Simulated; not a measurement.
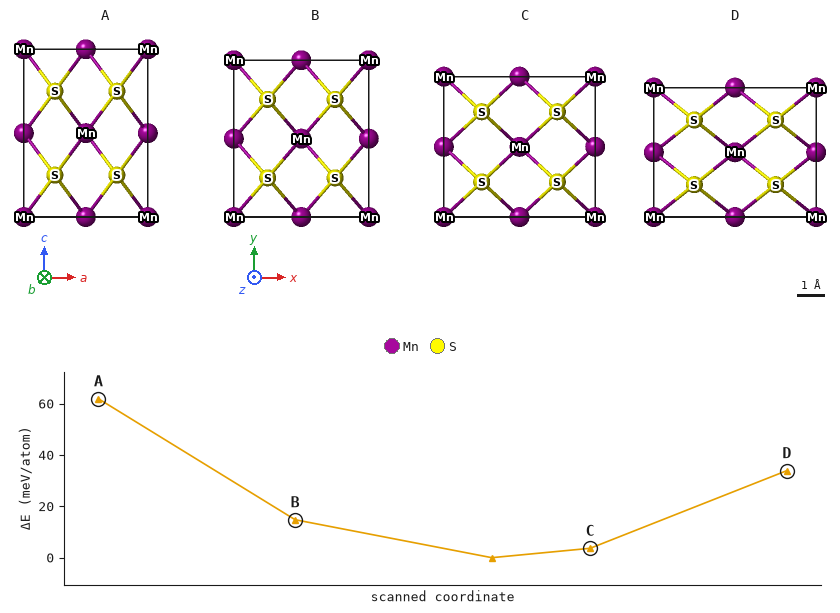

Frames of a one-coordinate scan of a crystal of MnS (F-43m). x, y and z are the Cartesian axes of the input. The picture is a ball-and-stick view of the conventional cell (4 times the calculation's cell), seen along the b axis. Lengths and directions refer to the drawn axes.

Method: DFT r2SCAN, scalar-relativistic, plane waves, PAW. (plane-wave cutoff 500 eV; k-point mesh 10 × 10 × 10; occupations gaussian; smearing width 0.05 eV; collinear spin). Energies (free energies at the smearing named) are counted from the cell as listed in its source, which wasn't relaxed.

Which coordinate changes from frame to frame?

Answer. The cell is strained along x and oppositely along y, with the atoms kept at their fractional coordinates. In the frames the strain is −0.15 (A), −0.075 (B), 0.0375 (C), 0.1125 (D). The lowest computed point lies at the strain 0.00 (0.0 meV/atom). The unrelaxed reference is under a pressure of 1.8 GPa. The distortion takes the space group from F-43m to F222. At the strain −0.15 the cell of the drawing goes a 5.600 → 4.760 Å, c 5.600 → 6.440 Å.

Cost: 5 of the runs behind this (r2SCAN single point; inputs of 2 atoms) needed 28 s to 2 min of wall time each (median 1.9 min), on one thread of Arm Neoverse V1. The hosts were shared, so the times are rough. The program was a development build.
